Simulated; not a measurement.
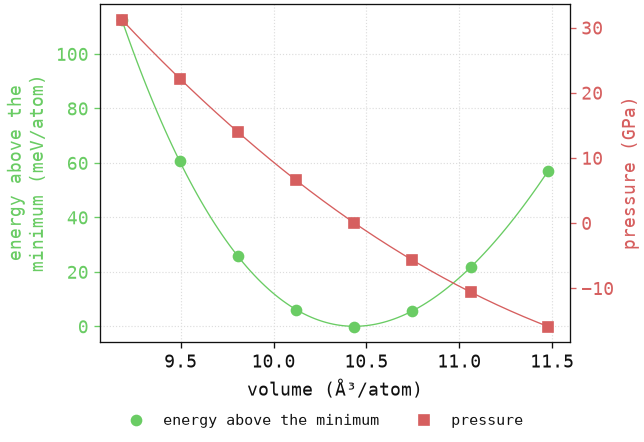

The picture above shows the energy above the minimum and pressure against volume for Ti₃O₅, space group C2/c (No. 15).

Cell as given: a = 5.615 Å, b = 5.615 Å, c = 7.174 Å, α = 109.77°, β = 109.77°, γ = 52.87°; 16 atoms.

Method: third-order Birch-Murnaghan fit to density functional energies at scaled volumes of the given relaxed cell, shape and atoms relaxed at each volume (as far as symmetry leaves them free); energies count from the fitted minimum; plane waves with PAW datasets, Γ-centred k mesh. Level: PBEsol, no spin polarisation.

wave cutoff 420 eV; k mesh 8×8×6; occupations Gaussian; smearing width 0.1 eV.

Give the values behind the plot as a table.

```json
{"volume (Å³/atom)": "9.183", "energy above the minimum (meV/atom)": "112.5", "pressure (GPa)": "31.21"}
{"volume (Å³/atom)": "9.496", "energy above the minimum (meV/atom)": "60.6", "pressure (GPa)": "22.14"}
{"volume (Å³/atom)": "9.809", "energy above the minimum (meV/atom)": "25.7", "pressure (GPa)": "13.93"}
{"volume (Å³/atom)": "10.122", "energy above the minimum (meV/atom)": "5.9", "pressure (GPa)": "6.53"}
{"volume (Å³/atom)": "10.435", "energy above the minimum (meV/atom)": "-0.1", "pressure (GPa)": "-0.01"}
{"volume (Å³/atom)": "10.748", "energy above the minimum (meV/atom)": "5.7", "pressure (GPa)": "-5.72"}
{"volume (Å³/atom)": "11.061", "energy above the minimum (meV/atom)": "21.9", "pressure (GPa)": "-10.62"}
{"volume (Å³/atom)": "11.479", "energy above the minimum (meV/atom)": "57.0", "pressure (GPa)": "-15.92"}
```

Keep in mind: no spin polarisation, a magnetic state may lie lower.

Wall times with 16 atoms in the input, where recorded: PBEsol fixed-volume relaxation (7 runs), 90 s to 3 min each; PBEsol cell relaxation, 2.9 min. They ran on 4 threads of virtual AMD Turin (Zen 5). Launch command: `dft run input.yaml --threads 4 --pin off --max-ram 10240MiB --backend cpu --events-out ev --progress --plain --runs-dir out`. The times give a sense of scale, and aren't a controlled comparison. The hosts were shared, and the program was a development build.
